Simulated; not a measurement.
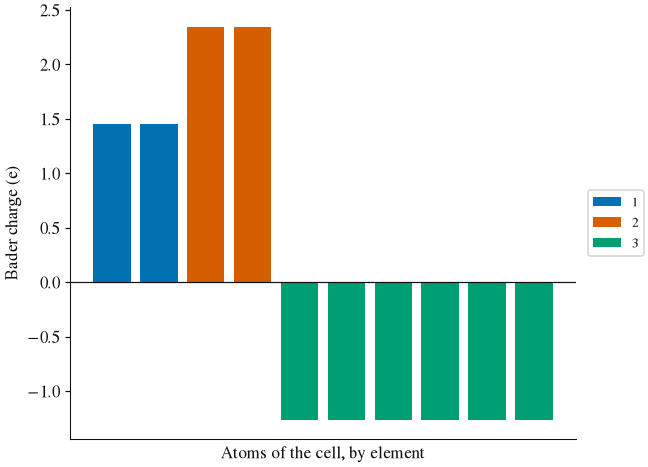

Bader charges of the atoms (positive: electrons lost).

System: TiPbO₃, space group Pm-3m, 10 atoms in the cell; a = 4.01 Å, b = 8.02 Å, c = 4.01 Å, α = 90.00°, β = 90.00°, γ = 90.00°.

Level of theory: DFT with r2SCAN, PAW plane waves, spin-polarised, 6×3×6 k mesh, Fermi-Dirac smearing of 0.016 eV.

Which number is which element?

1 is Pb; 2 is Ti; 3 is O. The Bader charges are Ti +2.34 e, Pb +1.45 e and O −1.26 e.

The run started without moments. The cell is at −9 GPa in this functional. Spin-orbit coupling is left out, which matters for Pb.

The run behind this (10 atoms in its input) needed 87 s (wall time) on 2 threads (processor not recorded). The program was a development build.
